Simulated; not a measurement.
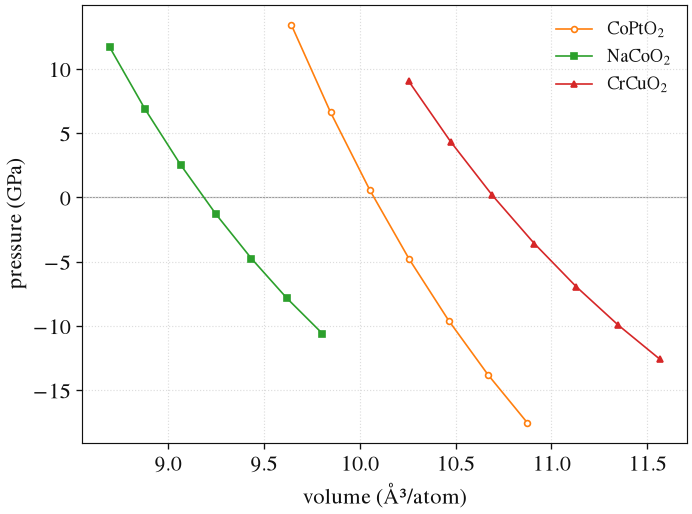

How it was computed, with an electronic-structure code: all-electron LAPW DFT, collinear spins; energies at scaled volumes of the given cell, shape and fractions fixed, counted from the fit's minimum, third-order Birch-Murnaghan fit. Level: PBEsol, collinear spin.

| setting | value |
| --- | --- |
| occupations | Fermi–Dirac |
| smearing width | 0.05 eV |
| potentials | all electron LAPW, scalar relativistic |

**Figure.** Pressure against volume, with one curve for each compound, for CoPtO₂, CrCuO₂ and NaCoO₂ (all in space group R-3m (No. 166)).

Settings that differ: CoPtO2: k mesh 11×11×11; NaCoO2: k mesh 11×11×11; CrCuO2: k mesh 10×10×10.

The fitted equilibrium volumes, smallest first, are NaCoO₂ 9.186, CoPtO₂ 10.074, CrCuO₂ 10.701 Å³/atom. The fitted bulk moduli, smallest first, are NaCoO₂ 188.4, CrCuO₂ 193.2, CoPtO₂ 276.6 GPa. For CoPtO₂, the pressure falls from 13.44 GPa at volume 9.64 Å³/atom to −17.54 GPa at 10.87 Å³/atom, and changes sign near 10.07 Å³/atom. For NaCoO₂, the pressure falls from 11.71 GPa at volume 8.6960 Å³/atom to −10.60 GPa at 9.8062 Å³/atom, and changes sign near 9.19 Å³/atom. For CrCuO₂, the pressure falls from 9.04 GPa at volume 10.26 Å³/atom to −12.59 GPa at 11.57 Å³/atom, and changes sign near 10.70 Å³/atom.

Caveats: spin-orbit coupling left out, heavy elements (CoPtO2); the program warns: seeded moment not kept (CoPtO2, NaCoO2); the atomic fractions, and in a volume scan the shape, are frozen while scaling, which makes layered, chain and framework solids too stiff.

Time and hardware: 3 timed runs behind this (PBEsol equation of state; inputs of 4 atoms) needed 6.4 to 8.2 min of wall time each, on 4 threads of various Arm Neoverse and Intel Xeon processors. The hosts were shared, and the program was a development build.
